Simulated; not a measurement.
A series of calculations on NbAs2 and related structures

### Relaxation

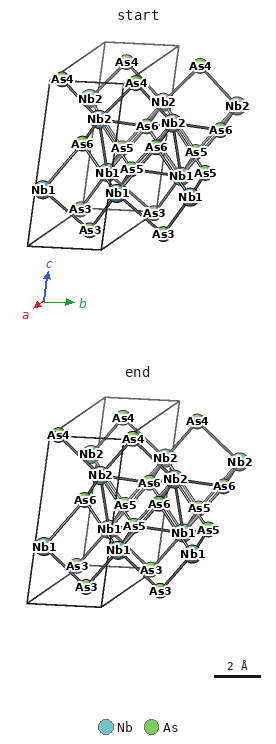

The structure of a crystal of NbAs₂ (set up in C2) (coarse preliminary run) before (top) and after (bottom) a relaxation, at one scale.

Style: ball-and-stick. Shown: the conventional cell (2 times the calculation's cell), repeated 1 × 2 × 1 with one cell outlined, slightly off an axis. Lengths and directions refer to the drawn axes.

The calculation used DFT PBE, scalar-relativistic, plane waves, PAW. Set-up: plane-wave cutoff 420 eV; k-point mesh 6 × 6 × 4; occupations gaussian; smearing width 0.1 eV; no spin polarisation; cell and atoms relaxed; force threshold 0.05 eV/Å; at most 80 steps.

What changed between the two?

The largest moves relative to the cell, 0.17 Å, are those of As3 and As4. As3 goes roughly along −b. Largest moves by element: As 0.17 Å, Nb 0.06 Å. The volume changes by +2.7 %, with a 9.357 → 9.442 Å (+0.9 %), b 3.382 → 3.406 Å (+0.7 %), c 7.792 → 7.872 Å (+1.0 %). Some distances before and after: Nb1–As3 2.537 → 2.680 Å, Nb1–As3 (another image) 2.823 → 2.680 Å, Nb1–As5 2.665 → 2.721 Å, Nb1–As6 2.701 → 2.748 Å. Bond angles that change, for instance: Nb1–As4–Nb2 110.3° → 115.5°, Nb1–As4–Nb2 120.0° → 115.5°. The space group (tolerance 0.01 Å) goes from C2 (No. 5) to C2/m (No. 12). The energy falls by 48.5 meV per atom in 4 accepted moves (6 points after the start). The largest force component goes from 1 to 0.016 eV/Å. Pressure: 4.79 GPa at the start and −0.02 GPa at the end. The line search rejected the trial step at point 2 of the run, counted from 0. The SCF was repeated once at an unchanged geometry on a basis and grid sized afresh for the cell, which shifted the energy by 0.1 meV per atom at most.

### Relaxation

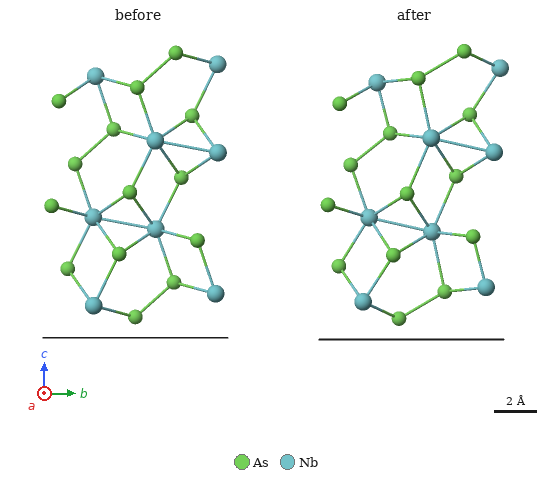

The structure of a slab of composition Nb$_{4}$As$_{7}$ (cut from the C2/m phase) before (left) and after (right) a relaxation, at one scale.

The picture is a ball-and-stick view of the 2 × 1 repeat of the cell, outlined in the plane, without the vacuum (origin shifted), seen along the a axis.

Case: (1 0 -1) slab, atoms relaxed. The slab is the (1 0 -1) face of NbAs2.

Theory: DFT PBE, scalar-relativistic, plane waves, PAW.

Input
```yaml
crystal:
  lattice:
    - [3.4107075975, 0.0, 0.0]
    - [0.0, 8.8333659656, 0.0]
    - [0.0, 0.0, 27.6359964556]
  atoms:
    - { symbol: As, position: [0.5183333334, 0.2322302754, 0.2713851846] }
    - { symbol: Nb, position: [0.0183333333, 0.0063900437, 0.2909767682] }
    - { symbol: Nb, position: [0.0183333333, 0.6673123298, 0.3116482565] }
    - { symbol: As, position: [0.5183333333, 0.4414720981, 0.3312398401] }
    - { symbol: As, position: [0.5183333333, 0.8659126475, 0.3547314697] }
    - { symbol: As, position: [0.0183333333, 0.1446409128, 0.3803518801] }
    - { symbol: As, position: [0.0183333334, 0.5690814621, 0.4038435097] }
    - { symbol: Nb, position: [0.5183333334, 0.3432412305, 0.4234350933] }
    - { symbol: Nb, position: [0.5183333334, 0.0041635165, 0.4441065816] }
    - { symbol: As, position: [0.0183333333, 0.7783232849, 0.4636981652] }
    - { symbol: As, position: [0.0183333334, 0.2027638342, 0.4871897948] }
    - { symbol: As, position: [0.5183333334, 0.4814920995, 0.5128102052] }
    - { symbol: As, position: [0.5183333334, 0.9059326489, 0.5363018348] }
    - { symbol: Nb, position: [0.0183333333, 0.6800924172, 0.5558934184] }
    - { symbol: Nb, position: [0.0183333334, 0.3410147032, 0.5765649067] }
    - { symbol: As, position: [0.5183333334, 0.1151744716, 0.5961564903] }
    - { symbol: As, position: [0.5183333334, 0.5396150209, 0.6196481199] }
    - { symbol: As, position: [0.0183333333, 0.8183432863, 0.6452685303] }
    - { symbol: As, position: [0.0183333334, 0.2427838356, 0.6687601599] }
    - { symbol: Nb, position: [0.5183333334, 0.0169436039, 0.6883517435] }
    - { symbol: Nb, position: [0.5183333334, 0.67786589, 0.7090232318] }
    - { symbol: As, position: [0.0183333333, 0.4520256583, 0.7286148154] }
basis:
  ecutwfc: 420
kpoints:
  mp_grid: { grid: [10, 4, 1] }
hamiltonian:
  xc: pbe
scf:
  occupations: { method: gaussian, width: 0.1 }
output:
  forces: true
  eigenvalues: true
  write_density: true
  write_potential: true
  elf: true
  volumetric_format: npy
relax:
  adjacent_minimum: "off"
  f_tol: 0.02
  max_steps: 60
efield:
  axis: 3
  dipole_correction: true
  ramp_width: 0.04
```

Command:
```bash
dft run input.yaml --threads 2 --pin off --max-ram 5120MiB --backend cpu --events-out ev --progress --plain --runs-dir out
```

Summarise the run.

Answer. After 8 accepted moves (9 points after the start) the energy has fallen by 1.023 eV per cell of the calculation. The largest force component goes from 1.3 to 0.0044 eV/Å. The line search rejected the trial step at point 5 of the run, counted from 0. The largest moves relative to the layer's centre, 0.60 Å, are those of As1 and As22. As1 goes at 82° to the normal (−c side). Largest moves by element: As 0.60 Å, Nb 0.40 Å. The cell stays as it was. Near-neighbour distances that change, for instance: As16–As19 2.864 → 3.420 Å, As4–Nb8 2.692 → 2.930 Å, As16–Nb20 2.692 → 2.509 Å, As11–Nb15 2.755 → 2.903 Å. Among the angles between lasting bonds that change: Nb15–As19–Nb20 115.5° → 94.6°, As18–Nb20–As19 142.2° → 162.1°, As16–Nb20–As19 64.5° → 83.6°.

### A change

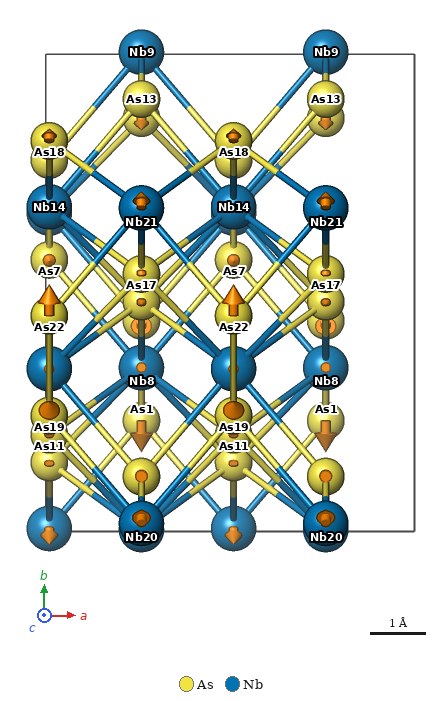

A (1 0 −1) slab of NbAs₂ as cut from the relaxed bulk. The orange arrows show how the atoms are displaced, at true length. A ball-and-stick model of the 2 × 1 repeat of the cell, outlined in the plane, without the vacuum, seen along the c axis.

Theory: DFT PBE, scalar-relativistic, plane waves, PAW. Settings: plane-wave cutoff 420 eV; occupations gaussian; smearing width 0.1 eV; no spin polarisation. The k-mesh is chosen for each cell (10×4×10, 10×4×1).

Question: What was done to the structure, and with what result?

Answer: The atoms of the slab are relaxed at the bulk's in-plane cell. The slab isn't stoichiometric; relaxing it gains 0.276 J/m². The top spacing, between the As and Nb planes, goes from 0.54 to 0.81 Å (+48.8 %), the bottom one (As to Nb) from 0.54 to 0.81 Å (+48.8 %). The cell stays as it was. The largest moves relative to the layer's centre, 0.60 Å, are those of As atoms. Largest moves by element: As 0.60 Å, Nb 0.40 Å. Near-neighbour distances before and after: As–Nb 2.683 → 2.509 to 2.930 Å, As–Nb 2.751 → 2.660 to 2.903 Å, As–As 2.480 → 2.421 to 2.544 Å, As–Nb 2.721 → 2.671 to 2.752 Å.

Wall times, where recorded: PBE cell relaxation (6 atoms), 44 s on 2 threads of Intel Xeon 6975P-C (Granite Rapids); PBE single point (2 runs, 6 to 22 atoms), 17 s to 3.7 min each on 2 threads of Intel Xeon Platinum 8488C (Sapphire Rapids); PBE relaxation (22 atoms), 32 min on 2 threads of Intel Xeon Platinum 8488C (Sapphire Rapids). The times give a sense of scale, and aren't a controlled comparison. The hosts were shared, so the times are rough. The program was a development build.
